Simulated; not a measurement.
Single-point calculation, with input and output: ZrSe2 (part 1 of 2)

System: ZrSe2 (3 atoms in the cell).
Method: DFT, HSE06, plane waves, PAW, no spin polarisation (unnamed code).

The structure derives from an entry of the Crystallography Open Database. The geometry comes from this level: r2scan-rvv10. Figures and captions count atoms from 1; the log counts them from 0 in places.

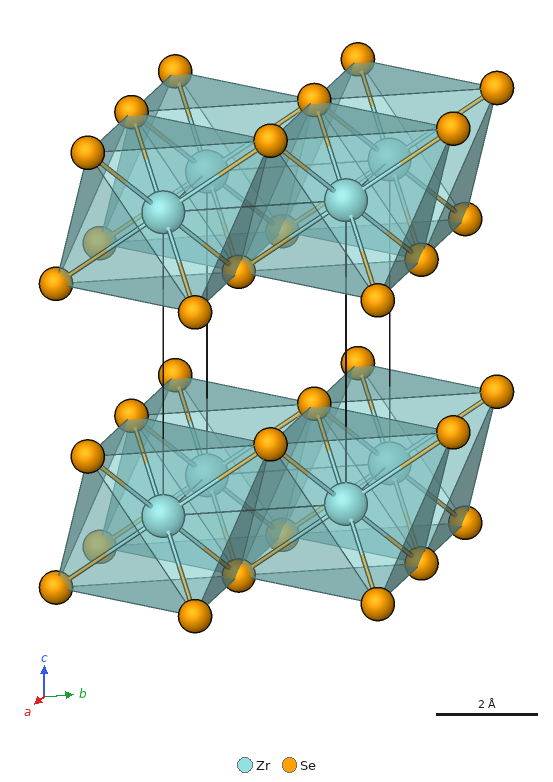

**Figure 1.** The structure as given in the input (polyhedral view of the cell of the calculation, seen slightly off an axis; polyhedra are completed across the faces of the cell). An atom can appear more than once, as a periodic image.

**Summary**

| quantity | value |
| --- | --- |
| outcome | converged |
| space group (tolerance 0.01 Å) | P-3m1 (164) |
| electrons treated | 44 |
| free energy | −15131.6363 eV |
| Fermi energy | 8.395 eV |
| gap on the k-point mesh | 0.96 eV |
| pressure | 0.35 GPa |
| largest force (length of the vector) | 0.146 eV/Å |
| hardware | 4 threads of Arm Neoverse V1, 24 GiB of memory available, shared host |
| wall time | 50 s (CPU time 2.9 min) |
| peak memory | 1.3 GiB |

**Remarks**

The program warns: the exchange loop's threshold is looser than advised for the stress; the SCF threshold is looser than advised for the printed stress.

**Input file**
```yaml
crystal:
  lattice:
    - [3.7893855286, 0.0, 0.0]
    - [-1.8946927643, 3.2817041325, 0.0]
    - [0.0, 0.0, 6.1806783669]
  atoms:
    - { symbol: Zr, position: [0.0, 0.0, 0.0] }
    - { symbol: Se, position: [0.3333333333, 0.6666666667, 0.2537453252] }
    - { symbol: Se, position: [0.6666666667, 0.3333333333, 0.7462546748] }
kpoints:
  mp_grid: { grid: [6, 6, 2] }
  band_path:
    path:
      - [0.0, 0.0, 0.0]
      - [0.5, 0.0, 0.0]
      - [0.3333333333, 0.3333333333, 0.0]
      - [0.0, 0.0, 0.5]
      - [0.5, 0.0, 0.5]
      - [0.3333333333, 0.3333333333, 0.5]
      - [-0.041667, 0.005208, 0.0]
      - [0.0, 0.5, 0.5]
    npoints: 1
hamiltonian:
  xc: hse06
scf:
  occupations: { method: fixed }
  n_extra_bands: 4
output:
  forces: true
  stress: true
  eigenvalues: true
  write_density: true
  write_potential: true
  elf: true
  volumetric_format: npy
```

Command:
```bash
dft run input.yaml --threads 4 --pin off --max-ram 3686MiB --backend cpu --events-out ev --progress --plain --runs-dir out
```

**Output**
```
Warning: output.stress: scf.convergence.dr2_threshold = 1e-7 eV (the SCF's general default) is looser than the 3e-10 eV advised for a printed stress (1e-10 eV for each atom of the cell: 3). What an SCF threshold leaves in a stress goes as its square root, and in the free energy as the threshold itself, and one threshold admits the most on a small cell: of the crystals measured, under no hybrid functional and no lock of the moments, on runs that ended without the residual-converged pass, on stresses that held no estimate of that error, the worst erred by over 100 MPa in a component at 1e-7 eV an atom and by under 5 at 1e-10. Set scf.convergence.dr2_threshold to 3e-10 eV or tighter. The threshold is an SCF's pass mark: one that does not reach it within its budget of iterations ends unconverged, or closes short of it on a stop that the run arms, and scf.convergence.dr2_threshold's page says what that costs each kind of run
Warning: output.stress: scf.exx.energy_threshold = 1e-6 eV is looser than the 3e-8 eV advised for a stress under a hybrid functional (1e-8 eV for each atom of the cell: 3). Every SCF of the exchange loop can meet its threshold on dr2 while the loop round them stops early: no threshold on dr2 bounds what that leaves in the stress. Set scf.exx.energy_threshold to 3e-8 eV or tighter. The threshold is the loop's pass mark: a loop that does not reach it within its budget of cycles ends unconverged, and scf.exx.energy_threshold's page has the law
scf.n_extra_bands = 4 over 22 filled bands (N_el = 44.0): the run solves 26 bands
Engine: dft, aarch64-unknown-linux-gnu
Pseudopotentials: kind: paw
Pseudopotential: Zr, paw, valence charge 12, recommended cutoff 420 eV (normal), Zr.paw
Pseudopotential: Se, paw, valence charge 16, recommended cutoff 420 eV (normal), Se.paw
Functional definition: HSE06
  parameter a = 0.25
  parameter omega = 0.11/bohr
  exchange = pbe_x - a*pbe_x_sr(omega) + a*exact_x_sr(omega)
  correlation = pbe_c
davidson cushion auto → on  (no smearing: the cushion is to keep the highest requested band from converging to the state above it; pin scf.eigensolver.cushion to override)
Crystal: 3 atoms, lattice volume = 76.861 Å³
Basis set: ecut = 420 eV, 1521 PW (Γ), exchange–correlation on 54×54×90 points (8 copies of the dense FFT grid, shifted against one another)
Bands: 26, of which v1, the nominal top of the filled ones, is band 22 counted from 1 (21 counted from 0)
Symmetry: 12 space group operations
Space group: P-3m1 (ITA 164), of the structure as read, at distance tolerance 4.3e-5 Å
k-points: 14 of 72
Non-local potential: Zr, projectors of the file, l = 0: 3, l = 1: 2, l = 2: 2, l = 3: 2
Non-local potential: Se, projectors of the file, l = 0: 2, l = 1: 2, l = 2: 3, l = 3: 1
PAW form: soft (Blöchl's): semilocal exchange-correlation on the pseudo side does not see the compensation charge
PAW frozen core: Zr, regenerated for the run's functional, and the local potential with it (the file was generated under x = pbe(κ = 0.804, μ = 0.2195149727645171), c = pbe(β = 0.06672455060314922))
PAW frozen core: Se, regenerated for the run's functional, and the local potential with it (the file was generated under x = pbe(κ = 0.804, μ = 0.2195149727645171), c = pbe(β = 0.06672455060314922))
PAW one-centre angular grid: Zr, 590 points (default); XC on 64 Gauss nodes
PAW one-centre angular grid: Se, 590 points (default); XC on 64 Gauss nodes
Initial density: superposition of atomic densities (neutral atoms: chi_scale 0, normalization atom), corrected by the library's trained network
Initial wavefunctions: pseudopotential atomic-orbital guess
Functional: x = pbe(κ = 0.804, μ = 0.2195149727645171), c = pbe(β = 0.06672455060314922), warm-up for x = pbe(κ = 0.804, μ = 0.2195149727645171) + 0.25 (exact − pbe) at short range (hse, ω = 0.20786987370883472 Å⁻¹), c = pbe(β = 0.06672455060314922); HSE06 as pw.x's `hse` composes it (authors' and Libxc's form: `xc: wpbeh`)
SCF iter   1: F=—  HF=-15126.017269 eV  |F-HF|=—  |Δ(HF+E_count)|=         —  Δρ=1.58e-3  dr2=2.86e-3  ethr=1.77e-3  ⟨swp⟩=5.3  Hψ=1415  notcnv=0
preconditioner: auto → none  [insulator: Δε(μ)=0.319 eV  Ē_g=7.448 eV  n_scr=22 (ndim 8)  ℏωp=16.9 eV  f_vac=0.059]
SCF iter   2: F=—  HF=-15126.018337 eV  |F-HF|=—  |Δ(HF+E_count)|=   1.07e-3  Δρ=1.16e-3  dr2=2.98e-3  ethr=6.50e-6  ⟨swp⟩=4.1  Hψ=1253  notcnv=0  defer=2
SCF iter   3: F=—  HF=-15126.017919 eV  |F-HF|=—  |Δ(HF+E_count)|=   4.18e-4  Δρ=5.22e-4  dr2=3.90e-4  ethr=6.50e-6  ⟨swp⟩=3.6  Hψ=904  notcnv=0
iter 4 solved again at ethr=7.34e-8 eV; its pass at ethr=8.85e-7 eV (dr2=3.23e-5 eV) is discarded
SCF iter   4: F=—  HF=-15126.017941 eV  |F-HF|=—  |Δ(HF+E_count)|=   2.20e-5  Δρ=2.55e-4  dr2=3.19e-5  ethr=7.34e-8  ⟨swp⟩=2.3  Hψ=1663  notcnv=0
SCF iter   5: F=-15126.017988 eV  HF=-15126.017986 eV  |F-HF|=1.90e-6  |Δ(HF+E_count)|=   4.52e-5  Δρ=4.43e-5  dr2=6.08e-7  ethr=7.24e-8  ⟨swp⟩=3.0  Hψ=953  notcnv=0
SCF 1 stopped early in 5 iterations: F = -15126.017988 eV  dr2 = 6.08e-7
  greatest PAW one-centre occupation: 1.000 electrons in one spin orbital (limit 2), on the Se atom at site 2 (counted from 0), in its partial waves of l = 2
Initial density: handed on by an earlier stage of this run
Initial wavefunctions: those handed on with the density
Functional: x = pbe(κ = 0.804, μ = 0.2195149727645171) + 0.25 (exact − pbe) at short range (hse, ω = 0.20786987370883472 Å⁻¹), c = pbe(β = 0.06672455060314922); HSE06 as pw.x's `hse` composes it (authors' and Libxc's form: `xc: wpbeh`)
Exchange kernel: α = 0.2500, screened, ω = 0.2079 Å⁻¹, Wigner–Seitz truncation, v(0) = 1026.1866 eV·Å³, q-mesh 6×6×2, nearest image of the exchange supercell L = 12.36 Å, pair-density grid 18×18×27, without the augmentation charges, whose exchange is taken in its separable form by FFT convolution over the k-point mesh (sized by the pseudopotential files, 24×24×45 at the most), smooth part of the exact exchange by density-matrix convolution
Frozen-core exchange: fock
SCF iter   1: F=—  HF=-15131.681649 eV  |F-HF|=—  |Δ(HF+E_count)|=         —  Δρ=9.07e-3  dr2=2.17e-1  ethr=1.38e-8  ⟨swp⟩=9.7  Hψ=2328  notcnv=0
preconditioner: auto → none  [insulator: Δε(μ)=1.183 eV  Ē_g=9.000 eV  n_scr=22 (ndim 8)  ℏωp=16.9 eV  f_vac=0.060]
SCF iter   2: F=—  HF=-15131.669179 eV  |F-HF|=—  |Δ(HF+E_count)|=   1.25e-2  Δρ=8.96e-3  dr2=2.35e-1  ethr=1.38e-8  ⟨swp⟩=7.8  Hψ=2317  notcnv=0
SCF iter   3: F=—  HF=-15131.622611 eV  |F-HF|=—  |Δ(HF+E_count)|=   4.66e-2  Δρ=2.00e-3  dr2=4.25e-3  ethr=1.38e-8  ⟨swp⟩=7.5  Hψ=2114  notcnv=0
SCF iter   4: F=—  HF=-15131.636210 eV  |F-HF|=—  |Δ(HF+E_count)|=   1.36e-2  Δρ=1.39e-3  dr2=1.65e-3  ethr=1.38e-8  ⟨swp⟩=5.4  Hψ=1729  notcnv=0
SCF iter   5: F=—  HF=-15131.635784 eV  |F-HF|=—  |Δ(HF+E_count)|=   4.26e-4  Δρ=5.17e-4  dr2=1.18e-4  ethr=1.38e-8  ⟨swp⟩=5.2  Hψ=1544  notcnv=0
SCF iter   6: F=—  HF=-15131.636034 eV  |F-HF|=—  |Δ(HF+E_count)|=   2.50e-4  Δρ=1.45e-4  dr2=1.52e-5  ethr=1.38e-8  ⟨swp⟩=5.1  Hψ=1293  notcnv=0
SCF iter   7: F=-15131.636031 eV  HF=-15131.636031 eV  |F-HF|=8.44e-8  |Δ(HF+E_count)|=   2.92e-6  Δρ=1.78e-5  dr2=2.23e-6  ethr=1.38e-8  ⟨swp⟩=3.0  Hψ=942  notcnv=0
SCF 2 stopped early in 7 iterations: F = -15131.636031 eV  dr2 = 2.23e-6
  Residual-converged pass: ⟨swp⟩=3.8  Hψ=1099  notcnv=0  max |occ|·‖R‖ = 6.6e-6 eV (tolerance 6.7e-6 eV)  dr2=2.24e-6  dr2_onsite=2.20e-8  max |Δocc| = 0.0e0
hybrid outer 1: dexx = +1.680e-2 eV, tail = 1.20e-4 eV
Exchange kernel: α = 0.2500, screened, ω = 0.2079 Å⁻¹, Wigner–Seitz truncation, v(0) = 1026.1866 eV·Å³, q-mesh 6×6×2, nearest image of the exchange supercell L = 12.36 Å, pair-density grid 18×18×27, without the augmentation charges, whose exchange is taken in its separable form by FFT convolution over the k-point mesh (sized by the pseudopotential files, 24×24×45 at the most), smooth part of the exact exchange by density-matrix convolution
Frozen-core exchange: fock
SCF iter   1: F=—  HF=-15131.636318 eV  |F-HF|=—  |Δ(HF+E_count)|=         —  Δρ=4.98e-5  dr2=1.25e-6  ethr=1.36e-6  ⟨swp⟩=2.2  Hψ=815  notcnv=0
preconditioner: auto → none  [insulator: Δε(μ)=0.960 eV  Ē_g=8.765 eV  n_scr=22 (ndim 8)  ℏωp=16.9 eV  f_vac=0.061]
SCF iter   2: F=—  HF=-15131.636320 eV  |F-HF|=—  |Δ(HF+E_count)|=   1.32e-6  Δρ=2.57e-5  dr2=4.20e-7  ethr=2.56e-9  ⟨swp⟩=4.0  Hψ=1365  notcnv=0
SCF iter   3: F=—  HF=-15131.636320 eV  |F-HF|=—  |Δ(HF+E_count)|=   8.55e-8  Δρ=1.07e-5  dr2=1.45e-7  ethr=6.67e-10  ⟨swp⟩=2.8  Hψ=830  notcnv=0
SCF iter   4: F=—  HF=-15131.636320 eV  |F-HF|=—  |Δ(HF+E_count)|=   7.76e-7  Δρ=6.35e-6  dr2=3.83e-8  ethr=7.21e-11  ⟨swp⟩=4.6  Hψ=1434  notcnv=0
SCF iter   5: F=—  HF=-15131.636320 eV  |F-HF|=—  |Δ(HF+E_count)|=   1.04e-8  Δρ=1.13e-6  dr2=2.18e-9  ethr=7.21e-11  ⟨swp⟩=3.0  Hψ=879  notcnv=0
SCF iter   6: F=-15131.636320 eV  HF=-15131.636320 eV  |F-HF|=3.11e-10  |Δ(HF+E_count)|=   1.62e-8  Δρ=8.76e-7  dr2=5.13e-10  ethr=1.03e-12 (applied; sched 1.00e-12)  ⟨swp⟩=5.5  Hψ=1454  notcnv=0
SCF 3 converged in 6 iterations: F = -15131.636320 eV  dr2 = 5.13e-10
  Residual-converged pass: ⟨swp⟩=2.1  Hψ=660  notcnv=0  max |occ|·‖R‖ = 5.3e-7 eV (tolerance 5.4e-7 eV)  dr2=5.13e-10  dr2_onsite=2.42e-10  max |Δocc| = 0.0e0
hybrid outer 2: dexx = +1.082e-6 eV, tail = 3.07e-8 eV, Δε = 1.49e-3 eV (about 4.74e-5 eV left of the loop's levels), ΔF = 1.35e-2 eV/Å (tail 1.99e-3)
Exchange kernel: α = 0.2500, screened, ω = 0.2079 Å⁻¹, Wigner–Seitz truncation, v(0) = 1026.1866 eV·Å³, q-mesh 6×6×2, nearest image of the exchange supercell L = 12.36 Å, pair-density grid 18×18×27, without the augmentation charges, whose exchange is taken in its separable form by FFT convolution over the k-point mesh (sized by the pseudopotential files, 24×24×45 at the most), smooth part of the exact exchange by density-matrix convolution
Frozen-core exchange: fock
SCF iter   1: F=—  HF=-15131.636321 eV  |F-HF|=—  |Δ(HF+E_count)|=         —  Δρ=1.99e-6  dr2=1.87e-9  ethr=3.49e-10  ⟨swp⟩=3.8  Hψ=861  notcnv=0
SCF iter   2: F=-15131.636321 eV  HF=-15131.636321 eV  |F-HF|=7.82e-11  |Δ(HF+E_count)|=  8.37e-11  Δρ=4.73e-7  dr2=1.71e-10  ethr=3.53e-12  ⟨swp⟩=4.0  Hψ=1300  notcnv=0
SCF 4 converged in 2 iterations: F = -15131.636321 eV  dr2 = 1.71e-10
  Residual-converged pass: ⟨swp⟩=3.0  Hψ=781  notcnv=0  max |occ|·‖R‖ = 5.5e-7 eV (tolerance 5.5e-7 eV)  dr2=1.71e-10  dr2_onsite=5.92e-11  max |Δocc| = 0.0e0
```

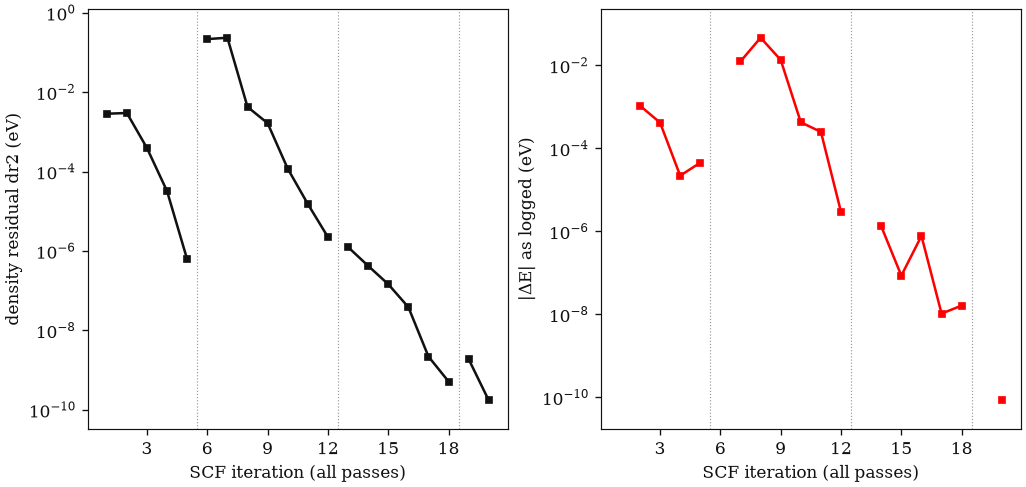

**Figure 2.** Convergence of the self-consistent field: density residual dr2 and size of the energy change against the SCF iteration. The run starts with a semilocal functional; after that each stretch between dotted lines is one SCF of the hybrid functional between two exact rebuilds of the exchange operator by the outer loop. Early passes are stopped at a loose threshold. The passes take 5, 7, 6 and 2 iterations.
